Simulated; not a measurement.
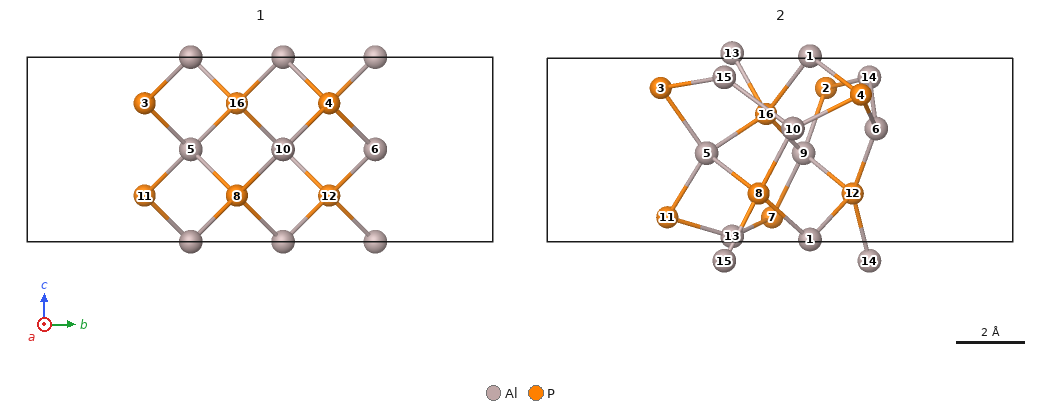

Two geometries of a wire of composition AlP, drawn at one scale. One is the start of a relaxation, the other its converged end. Style: ball-and-stick. Shown: the cell of the calculation, with the vacuum cut short, along the a axis.

Computed with DFT PBE, scalar-relativistic, plane waves, PAW. Settings: plane-wave cutoff 420 eV; k-point mesh 1 × 1 × 6; occupations gaussian; smearing width 0.05 eV; collinear spin; cell relaxed at fixed a, b, alpha, beta, gamma; force threshold 0.02 eV/Å; at most 45 steps.

Which one is relaxed?

Structure 2 is the relaxed one. Case: wire along [0 0 1], 16 atoms a period. The largest moves relative to the centre of the atoms, 1.04 Å, are those of Al14 and Al15. Largest moves by element: Al 1.04 Å, P 0.85 Å. Along the periodic axis the drawn cell goes c 5.507 → 5.471 Å (−0.6 %). Some distances before and after: P2–P7 3.894 → 2.287 Å, Al10–Al15 3.894 → 2.562 Å, Al1–P16 2.385 → 2.532 Å, P2–Al9 2.385 → 2.469 Å. Bond angles that change, for instance: Al10–P8–Al15 109.5° → 149.6°, Al1–P4–Al6 109.5° → 77.5°, P7–Al13–P11 109.5° → 141.3°. The energy falls by 7.602 eV per cell of the calculation in 13 accepted moves (14 points after the start). Largest force component: 1.4 eV/Å at the start, 0.014 eV/Å at the end. At 1 point the geometry stayed and the basis and grid were re-selected for the new cell (energy shift of 0.4 meV per cell of the calculation at most each time). The program noted that the starting moments weren't kept. The run may lie on a higher electronic state than the lowest, so the end point isn't shown to be the ground-state structure. Cost: 10 min on 4 threads of Arm Neoverse V1, on a shared host, peak memory 2.2 GiB.
